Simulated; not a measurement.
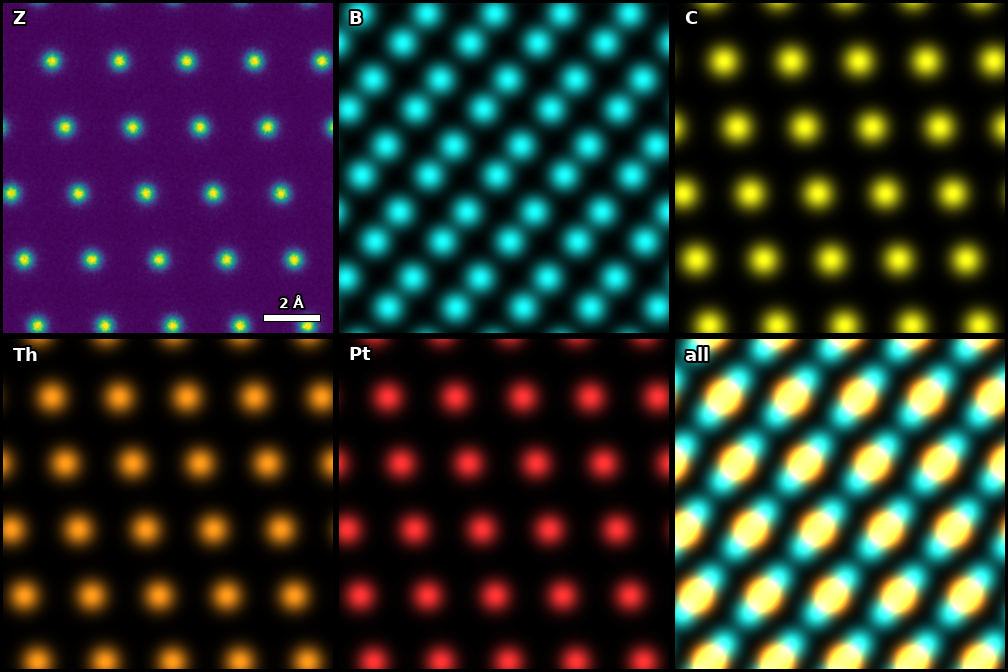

A crystal along [201]. Panel Z: The image is simulated as a sum over atoms of Z^1.8, blurred by a 0.50 Å probe (no channelling). The probe carries 15 % of its weight in a tail 2.5 times as wide. Shot noise was added. The other panels are simulated element maps (the number of atoms of one element along the beam, blurred by 0.9 Å; each on its own scale, no channelling); the last overlays them.

**Describe the distribution of the elements over the columns.**

The projected cell (2.45 × 2.45 Å, 101°) holds 3 columns: 2 of B and 1 of Th + 2 Pt + C. Columns shared by several elements: Th + 2 Pt + C. The brightest columns of the Z-contrast image hold Th + 2 Pt + C.

The crystal is ThB$_{2}$Pt$_{2}$C (I4/mmm, No. 139). Atomic positions: the end point of a relaxation at fixed volume with the program, DFT PBEsol, scalar-relativistic, plane waves, PAW.

Run time: the PBEsol fixed-volume relaxation behind this (6 atoms in its input) took 92 s of wall time on 4 threads (processor not recorded). The program was a development build.
